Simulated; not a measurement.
Input of the run:

```
crystal:
  lattice:
    - [0.0, 0.0, 3.624781]
    - [4.73039, -3.574297, 1.81239]
    - [4.73039, 3.574297, -1.81239]
  atoms:
    - { symbol: K, position: [0.5, 0.692, 0.692] }
    - { symbol: K, position: [0.5, 0.308, 0.308] }
    - { symbol: Pt, position: [0.0, 0.0, 0.0] }
    - { symbol: S, position: [0.716, 0.784, 0.216] }
    - { symbol: S, position: [0.284, 0.216, 0.784] }
  symmetry: { tolerance: 0.0003 }
kpoints:
  mp_grid: { grid: [8, 5, 5], shift: [0, 0, 0] }
  band_path:
    path:
      - [0.0, 0.0, 0.0]
      - [-0.5, -0.5, 0.0]
      - [-0.5, -0.25, -0.25]
      - [0.0, 0.0, -0.5]
      - [0.0, 0.0, 0.0]
      - [-0.5, 0.0, 0.0]
      - [-0.5, -0.25, -0.25]
    npoints: 8
magnetization:
  spin_polarized: false
scf:
  occupations: { method: gaussian, width: 0.0287 }
  lower_state_search: "off"
  max_iter: 200
hamiltonian:
  pseudopotentials: { kind: paw }
  xc: pbe
basis:
  ecutwfc: 420
  fft_grid_basis: typed
output:
  forces: true
  stress: true
  eigenvalues: true
  bader: true
  populations: true
  elf: true
  write_potential: true
  volumetric_format: npy
  dos:
    e_range: [-12, 8]
    de: 0.05
    projected: { site_lists: { K: [K], Pt: [Pt], S: [S] } }
checkpoint:
  read: saved_state
```

What does the calculation give for the electronic structure? The path is Γ–R–W–S–Γ–T–W.

A semiconductor. The gap along this path is 1.22 eV and indirect, from the valence-band top at Γ to the conduction-band bottom between W and S; the smallest direct gap is 1.84 eV, between W and S. The top valence level at Γ is a single band, not degenerate (spin aside). The top valence band spans 0.6 eV and the lowest conduction band 1.3 eV. The direct gaps are 1.90 eV at W, 2.70 eV at S and 2.48 eV at R.

Spin-orbit coupling is left out, which matters for Pt.

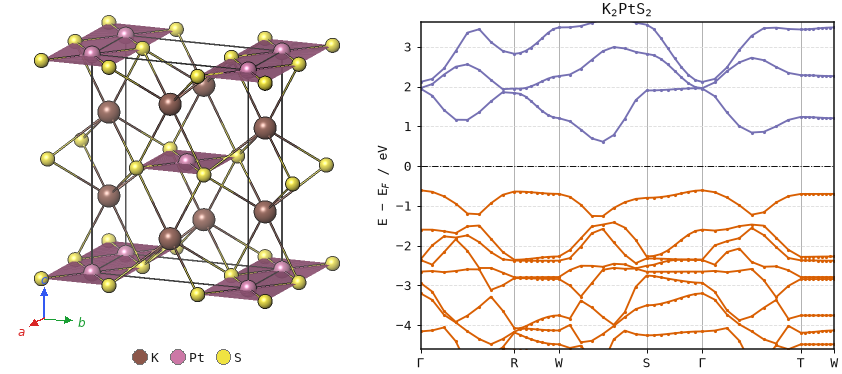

Band structure, beside the structure. Energies are counted from the Fermi level. The path runs straight from each named point to the next.

The run behind this (5 atoms in its input) took 34 s on one thread (processor not recorded). The program was a development build.
